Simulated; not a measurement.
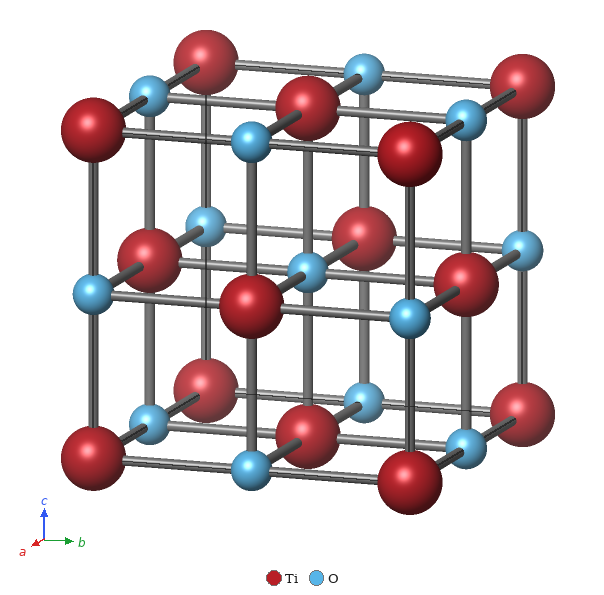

A ball-and-stick rendering, viewed slightly off an axis. One conventional unit cell is framed, with atoms on its boundary repeated. Cell: a = 4.28 Å, b = 4.28 Å, c = 4.28 Å, α = 90.00°, β = 90.00°, γ = 90.00°.

The structure comes from a structure listed in the Materials Project. Earlier steps of the study may have refined or changed the cell and positions. It was run through an electronic-structure code as a DFT input.

Q: Caption:

A: The solid is TiO. It is face-centred cubic, space group Fm-3m (No. 225). The arrangement is known as rock salt (NaCl type). The cell holds 8 atoms (4 Ti, 4 O), Z = 4. About every Ti there are six O in an octahedral arrangement at about 2.1 Å. Around each O lie six Ti in an octahedral arrangement at about 2.1 Å. Not all metal-metal contacts are counted. The bonds build a three-dimensional framework.

Theory: DFT PBE, scalar-relativistic, plane waves, PAW. Numerical settings: wavefunction cutoff 420 eV, k-points about 0.16 Å⁻¹ apart, Gaussian smearing of 0.1 eV, no spin polarisation.

Q: Is the electronic structure metallic or gapped?

A: A metal: bands cross the Fermi level.

Q: What are the atomic charges by Bader's partition?

A: Ti +1.52 e; O -1.52 e.

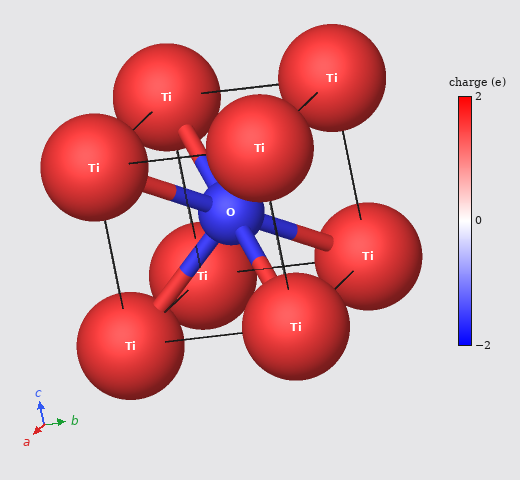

The atoms coloured by those charges. The run's cell of 2 atoms is drawn, so axes and origin can differ from the first picture.

Q: Do the forces and the stress vanish for this geometry?

A: Yes. All forces vanish to within 0.01 eV/Å. The pressure is 0.0 GPa, close to zero.

Cost: the PBE single point behind this (2 atoms in its input) took 13 s (wall time) on one thread of Intel Xeon 6975P-C (Granite Rapids), with a peak memory of 0.47 GiB. Command: `dft run input.yaml --threads 1 --pin off --max-ram 2560MiB --backend cpu --events-out ev --progress --plain --runs-dir out`. The host was shared, and the program was a development build.
